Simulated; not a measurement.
Take the following structure.

```cif
data_structure
_symmetry_space_group_name_H-M 'P 1'
_symmetry_Int_Tables_number 1
_cell_length_a 5.5872
_cell_length_b 5.5872
_cell_length_c 5.5872
_cell_angle_alpha 90.000
_cell_angle_beta 90.000
_cell_angle_gamma 90.000
_cell_volume 174.41
loop_
_atom_site_label
_atom_site_type_symbol
_atom_site_fract_x
_atom_site_fract_y
_atom_site_fract_z
_atom_site_occupancy
Cd1 Cd 0.00000 0.00000 0.00000 1
S1 S 0.25000 0.25000 0.25000 1
Cd2 Cd 0.00000 0.50000 0.50000 1
S2 S 0.25000 0.75000 0.75000 1
Cd3 Cd 0.50000 0.00000 0.50000 1
S3 S 0.75000 0.25000 0.75000 1
Cd4 Cd 0.50000 0.50000 0.00000 1
S4 S 0.75000 0.75000 0.25000 1
```

### What does this file describe?

Formula: CdS. The symmetry is that of F-43m (No. 216), on a face-centred cubic lattice. Its structure type: zinc blende (sphalerite type). Content of the cell: 4 Cd, 4 S (Z = 4). The polyhedra are CdS4 tetrahedra; they share corners. About every Cd there are four S in a tetrahedral arrangement at 2.42 Å. About every S there are four Cd in a tetrahedral arrangement at 2.42 Å. The bonds build a three-dimensional framework.

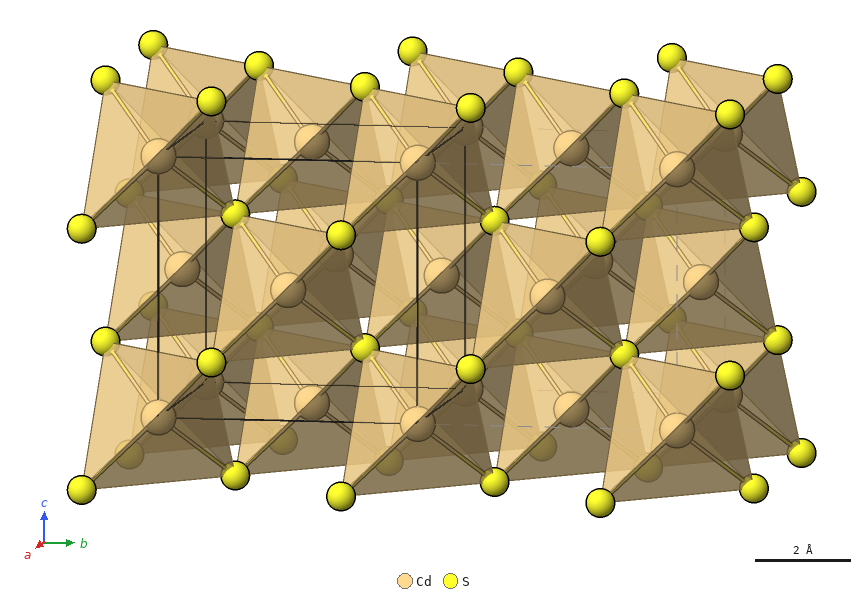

Shown here is a polyhedral view of the crystal, taken slightly off an axis. The conventional unit cell (solid box) is repeated to 1×2×1 cells. Some neighbours outside the box are added. Colours: cadmium orange, sulfur yellow.

Its origin is a structure as deposited in the Crystallography Open Database. The cell was then strained or its atoms displaced on purpose. It was run through an electronic-structure code as a DFT input.

At this level of theory the run's own cell isn't at rest (compressed, at 13 GPa), so its distances can differ from those at equilibrium, the more so the softer the solid.

The r2SCAN single point behind this (2 atoms in its input) took 6 s of wall time on one thread of Arm Neoverse V1, with a peak memory of 0.42 GiB. Command: `dft run input.yaml --threads 1 --pin off --max-ram 2560MiB --backend cpu --events-out ev --progress --plain --runs-dir out`. The host was shared with other jobs. The program was a development build.
